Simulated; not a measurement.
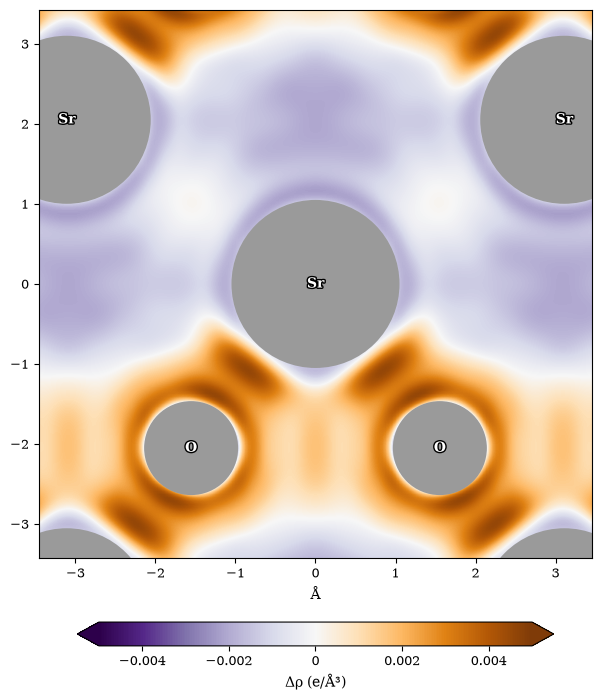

SrO: difference of two self-consistent densities at the same geometry, ρ(HSE06) − ρ(r2SCAN), on the (110) plane of the conventional cell. Grey discs cover the cores, where the PAW densities can't be compared. Cores are masked to 1.0 Å (Sr) and 0.6 Å (O).

Space group P6_3/mmc. The cell comes from a database of computed structures, not from a measurement.

Both runs: unnamed code, scalar-relativistic, plane waves and PAW, cutoffs of 420 and 500 eV, same k-points and PAW files (made with PBE).

What differs between the two levels of theory?

Answer. Against r2SCAN, and outside the masked cores, the largest gain, 0.005 e/Å³, lies 1.2 Å from an oxygen nucleus and 1.4 Å from a strontium one, and the largest loss, 0.002 e/Å³, lies 1.2 Å from a strontium nucleus.
- Bader charges are Sr +1.52 and O −1.52 e with r2SCAN and Sr +1.53 and O −1.53 e with HSE06.
- At this volume the pressure is 0 GPa with r2SCAN and roughly −1 GPa with HSE06.
- The gap on the mesh is 3.56 eV with r2SCAN and 4.50 eV with HSE06.

Timing: of two timed runs behind this (inputs of 4 atoms), the shorter took 27 s of wall time and the longer 3.3 min, on one thread of Arm Neoverse V1. Launch command: `dft run input.yaml --threads 1 --pin off --max-ram 2560MiB --backend cpu --events-out ev --progress --plain --runs-dir out`. The hosts were shared, and the program was a development build.
